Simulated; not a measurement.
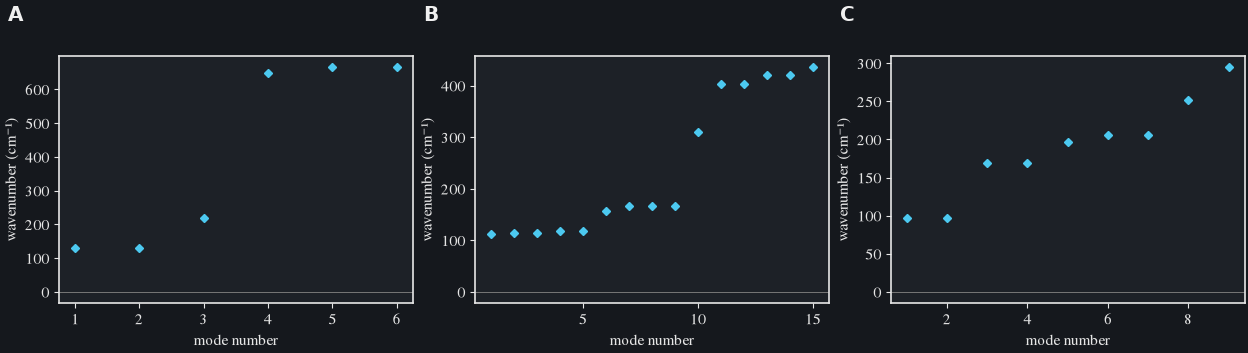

Each panel shows the zone-centre optical phonon frequencies (the three acoustic modes are left out) for one of these solids: Al₃Cu, P4/mmm (No. 123), 14.7 Å³/atom; Ta₂C, P-3m1 (No. 164), 13.6 Å³/atom; Ta₂Si, I4/mcm (No. 140), 15.8 Å³/atom.

Computed with an electronic-structure code: harmonic phonon frequencies at the zone centre with atoms at rest in the given cell, without the long-range term of polar modes, the three translations left out, imaginary frequencies are negative; plane waves with PAW datasets, Γ-centred k mesh. Level: PBEsol, no spin polarisation.

### Match the panels to the solids.

A is Ta₂C (modes from 129.1 to 665.7 cm⁻¹); B is Ta₂Si (modes from 112.3 to 435.7 cm⁻¹); C is Al₃Cu (modes from 97.1 to 294.8 cm⁻¹).

For Al₃Cu, limits of the calculation: metal sensitive to the k mesh.

For Ta₂C, limits of the calculation: metal sensitive to the k mesh.

For Ta₂Si, limits of the calculation: metal sensitive to the k mesh.

Run times: 3 timed runs behind this (PBEsol phonon) took 2.4 to 18 min of wall time each, on 1 to 2 threads of AMD EPYC (Zen 3) or Intel Xeon Platinum 8488C (Sapphire Rapids). The hosts were shared, and the program was a development build.
